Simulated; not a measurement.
# A series of single points on AlGaN$_{2}$

System: AlGaN$_{2}$ (P3m1, 4 atoms in the cell).
Method: Kohn-Sham DFT of a periodic cell, r2SCAN, built-in PAW, no spin polarisation.

The 5 runs differ only in the geometry, by an even scaling of the cell at fixed fractional positions. The structure derives from a Materials Project entry.

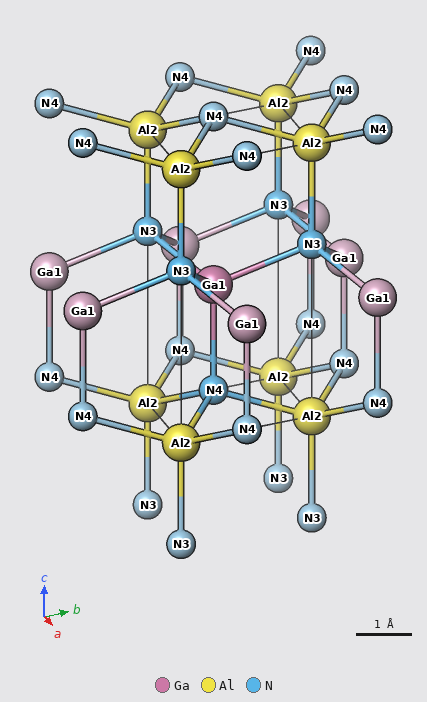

Figure 1. The structure of run 3 (ball-and-stick view of the cell of the calculation, seen slightly off an axis; neighbours outside the cell are drawn fainter; atoms are numbered from 1 in the order of the input). An atom can appear more than once, as a periodic image.

### Input of run 3
```yaml
crystal:
  lattice:
    - [3.1661129375, 0.0, 0.0]
    - [-1.5830564687, 2.7419342351, 0.0]
    - [0.0, 0.0, 5.1306489768]
  atoms:
    - { symbol: Ga, position: [0.6666666667, 0.3333333333, 0.49717421] }
    - { symbol: Al, position: [0.0, 0.0, 0.99926377] }
    - { symbol: "N", position: [0.0, 0.0, 0.62815839] }
    - { symbol: "N", position: [0.6666666667, 0.3333333333, 0.11180364] }
hamiltonian:
  xc: r2scan
  pseudopotentials: { kind: paw }
kpoints:
  mp_grid: { grid: [10, 10, 5] }
scf:
  occupations: { method: fermi_dirac, width: 0.05 }
output:
  forces: true
  stress: true
  eigenvalues: true
```

Command:
```bash
dft run input.yaml --threads 2 --pin off --max-ram 5632MiB --backend cpu --events-out ev --progress --plain --runs-dir out
```

Lattice vectors (Å) and fractional positions of run 3:
```
   3.166113    0.000000    0.000000
  -1.583056    2.741934    0.000000
   0.000000    0.000000    5.130649
Ga  0.666667  0.333333  0.497174
Al  0.000000  0.000000  0.999264
N   0.000000  0.000000  0.628158
N   0.666667  0.333333  0.111804
```

Run 2 differs from it as follows:
```diff
-    - [3.1661129375, 0.0, 0.0]
-    - [-1.5830564687, 2.7419342351, 0.0]
-    - [0.0, 0.0, 5.1306489768]
+    - [3.1241727286, 0.0, 0.0]
+    - [-1.5620863642, 2.7056129487, 0.0]
+    - [0.0, 0.0, 5.0626853588]
```

### Results, with one run withheld

| run | volume per atom (Å³) | free energy per atom, from the lowest run given (meV) | pressure (GPa) | gap on the mesh (eV) |
| --- | --- | --- | --- | --- |
| 1 | 10.262 | 22.74 | 13.83 | 3.85 |
| 2 | 10.698 | ? | ? | ? |
| 3 | 11.135 | 0.00 | −4.26 | 3.22 |
| 4 | 11.353 | 8.22 | −7.75 | 3.08 |
| 5 | 11.572 | 20.96 | −10.89 | 2.93 |

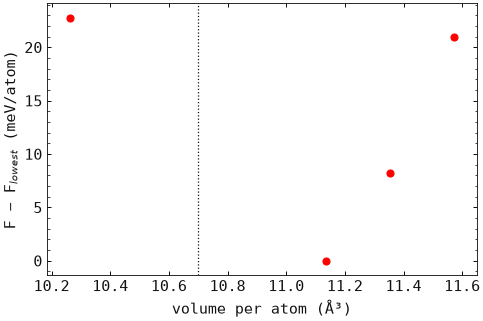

Figure 2. Free energy per atom of the runs given; the dotted line marks run 2.

What should run 2 give?

A quadratic polynomial in V^(−2/3) (the Birch–Murnaghan form), fitted to the 4 runs given, misses them by at most 0.02 meV per atom. With x = V^(−2/3) − 0.20143 Å⁻², it reads F = −1.6491 − 1537.3 x + 3.7733e+05 x² (meV per atom). At run 2 it gives −0.86 meV per atom, and the run itself gives −0.92. The slope of the fit gives a pressure −dF/dV of 3.88 GPa there, and the run prints 3.87 GPa. The fit has its minimum at 10.896 Å³ per atom, where V d²F/dV² gives 204 GPa. Cell shape and fractional positions are held, so this is the stiffness under even scaling; the relaxed bulk modulus wasn't computed. The gap on the mesh goes, without turning, from 3.85 eV in run 1 to 2.93 eV in run 5; run 2 has 3.53 eV. These are gaps of this functional on this mesh, which can miss the band edges; they aren't the measured gap.

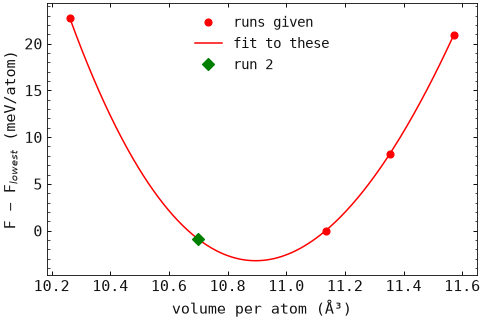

Figure 3. The fit and the withheld run.

### Output, shortened to warnings, some set-up lines, iterations and results (run 2)
```
Basis set: ecut = 500 eV, 1099 PW (Γ), exchange–correlation on 96×96×160 points (64 copies of the dense FFT grid, shifted against one another)
Symmetry: 6 space group operations
k-points: 58 of 500 (time reversal used)
Initial density: superposition of atomic densities (neutral atoms: chi_scale 0, normalization atom), corrected by the library's trained network
[...]
SCF iter   1: F=—  HF=-5104.728597 eV  |F-HF|=—  |Δ(HF+E_count)|=         —  Δρ=9.97e-3  dr2=2.61e-2  dr2_τ=2.62e-1  ethr=1.77e-3  ⟨swp⟩=5.3  Hψ=5038  notcnv=0
SCF iter   2: F=—  HF=-5104.832075 eV  |F-HF|=—  |Δ(HF+E_count)|=   1.03e-1  Δρ=4.55e-3  dr2=5.63e-3  dr2_τ=2.20e-4  ethr=1.00e-4  ⟨swp⟩=2.2  Hψ=2451  notcnv=0
SCF iter   3: F=—  HF=-5104.831681 eV  |F-HF|=—  |Δ(HF+E_count)|=   3.94e-4  Δρ=2.85e-3  dr2=1.37e-3  dr2_τ=1.08e-4  ethr=2.16e-5  ⟨swp⟩=2.0  Hψ=1883  notcnv=0
SCF iter   4: F=—  HF=-5104.831596 eV  |F-HF|=—  |Δ(HF+E_count)|=   8.50e-5  Δρ=5.83e-4  dr2=1.36e-4  dr2_τ=4.17e-5  ethr=5.27e-6  ⟨swp⟩=3.0  Hψ=1767  notcnv=0
SCF iter   5: F=—  HF=-5104.831580 eV  |F-HF|=—  |Δ(HF+E_count)|=   1.57e-5  Δρ=1.53e-4  dr2=9.41e-6  dr2_τ=1.14e-6  ethr=5.23e-7  ⟨swp⟩=2.0  Hψ=1570  notcnv=0
SCF iter   6: F=—  HF=-5104.831576 eV  |F-HF|=—  |Δ(HF+E_count)|=   4.10e-6  Δρ=5.48e-5  dr2=9.46e-7  dr2_τ=1.66e-7  ethr=3.62e-8  ⟨swp⟩=2.0  Hψ=1563  notcnv=0
SCF iter   7: F=—  HF=-5104.831576 eV  |F-HF|=—  |Δ(HF+E_count)|=   2.23e-8  Δρ=2.32e-5  dr2=1.51e-7  dr2_τ=7.98e-9  ethr=3.64e-9  ⟨swp⟩=2.0  Hψ=1366  notcnv=0
SCF iter   8: F=-5104.831576 eV  HF=-5104.831576 eV  |F-HF|=3.76e-10  |Δ(HF+E_count)|=   1.85e-8  Δρ=3.81e-6  dr2=2.18e-9  dr2_τ=1.20e-10  ethr=3.85e-10  ⟨swp⟩=4.0  Hψ=3190  …
SCF 1 converged in 8 iterations: F = -5104.831576 eV  dr2 = 2.18e-9
SCF converged after 8 iterations
Free energy (F): -5104.831576 eV
Harris-Foulkes:  -5104.831576 eV  (|F-HF|=3.76e-10)
Internal energy: -5104.831576 eV  (E = F + TS)
E sigma→0 (E₀):  -5104.831576 eV
Fermi energy:    10.365806 eV
--- Per-component energies (eV) ---
  E_band       = -5.948856
  E_kinetic    = 409.346255
  E_local      = -2547.100607  (includes V_loc(G=0)·N_el)
  E_nonlocal   = 530.985374
  E_hartree    = 1163.008381
  E_xc         = -221.230583
  E_vxc        = -263.622461  (∫ρ·V_xc dr)
  E_paw        = -2739.846993  (= ΣΔE_a)
  E_vpaw       = -475.837643  (= ΣTr[D̂ρ^β])
  E_aug_tail   = -0.000002  (compensation charges beyond the density's cutoff)
  E_vtau       = 14.264645  (kinetic-family band-sum trace: ∫τ·v_τ [+ j·A + Jᵃ·Aᵃ] dr)
  E_ewald      = -1699.221095
  E_core_change = -0.772307  (= ΣΔE_core)
  E_smearing   = -0.000000  (= −TS)
  E_closure    = -0.000000  (closes the sum)
  Σ components = -5104.831576   (vs F -5104.831576, Δ=0.00e0)
--- Forces (eV/Å), atoms counted from 1 ---
  atom   1  Ga     0.00000000    -0.00000000     0.00318576
  atom   2  Al    -0.00000000     0.00000000     0.02610685
  atom   3  N      0.00000000     0.00000000    -0.07709612
  atom   4  N     -0.00000000     0.00000000     0.04787144
  max |Σ_I F_I| component: 6.79e-5 eV/Å
--- Stress (GPa, compression-positive) ---
        3.870987       0.000000       0.000000
        0.000000       3.870987       0.000000
        0.000000       0.000000       3.858090
  P = ⅓ Tr σ = 3.8667 GPa (38.667 kbar)
```

Cost: 5 timed runs behind this (r2SCAN single point; inputs of 4 atoms) took 4.8 to 5.6 s of wall time each (median 5.2 s), on 2 threads of Arm Neoverse V2. The hosts were shared, so the times are rough. The program was a development build.
